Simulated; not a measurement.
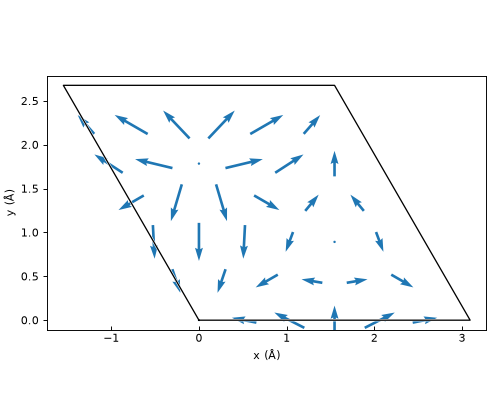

Cl on a SiC(001) slab cut from the P6_3mc phase, its upper half relaxed before the scan (8 atoms of substrate and one adsorbate in a 1 × 1 cell). 
- Cl is moved over the surface cell; relaxed at each place: the height of the adsorbate's atoms; substrate rigid; the origin of the map has the adsorbate above Si8.
- Places are given modulo a cell vector. The map is drawn in real space over the plane of the surface.
- The grid has 6 × 6 points; 10 points were computed and 26 follow by symmetry.
- With one adsorbate in each 1 × 1 cell, its nearest image is 3.1 Å away, so neighbouring adsorbates interact.
- All numbers below come from DFT PBE, scalar-relativistic, plane waves, PAW. Settings: cutoff 420 eV, k-mesh 9×9×1, gaussian smearing 0.05 eV, spin-polarised.

Drawn: arrows along the force (downhill), their lengths compressed, the outline of one cell of the plane.

**The arrows alone are given. Where is the energy lowest?**

The arrows converge at the top site over a surface Si atom, (0/6, 0/6) of the cell vectors (read from the interpolated surface).

The energy map of the same scan:

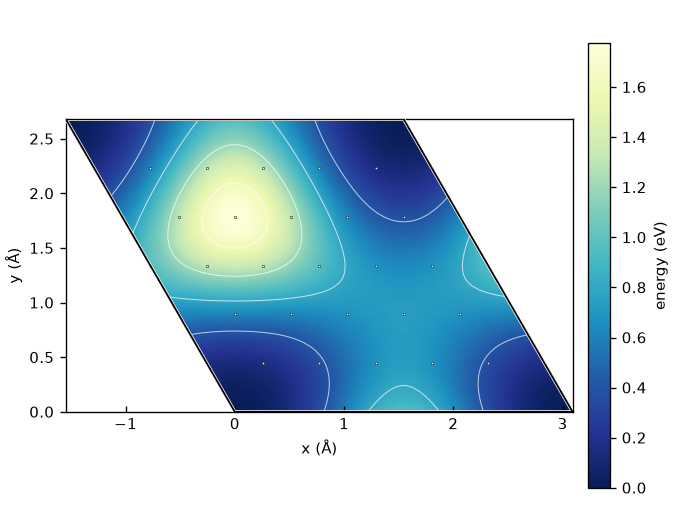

Energies are in eV, from the lowest grid point; between grid points the surface is interpolated.

PAW datasets: the set soft_1.

The run behind this (9 atoms in its input) took 19 min of wall time on one thread of Intel Xeon 6975P-C (Granite Rapids). The command was `dft run input.yaml --threads 1 --pin off --max-ram 3072MiB --backend cpu --events-out ev --progress --plain --runs-dir out`. The host was shared, so the time is rough. The program was a development build.
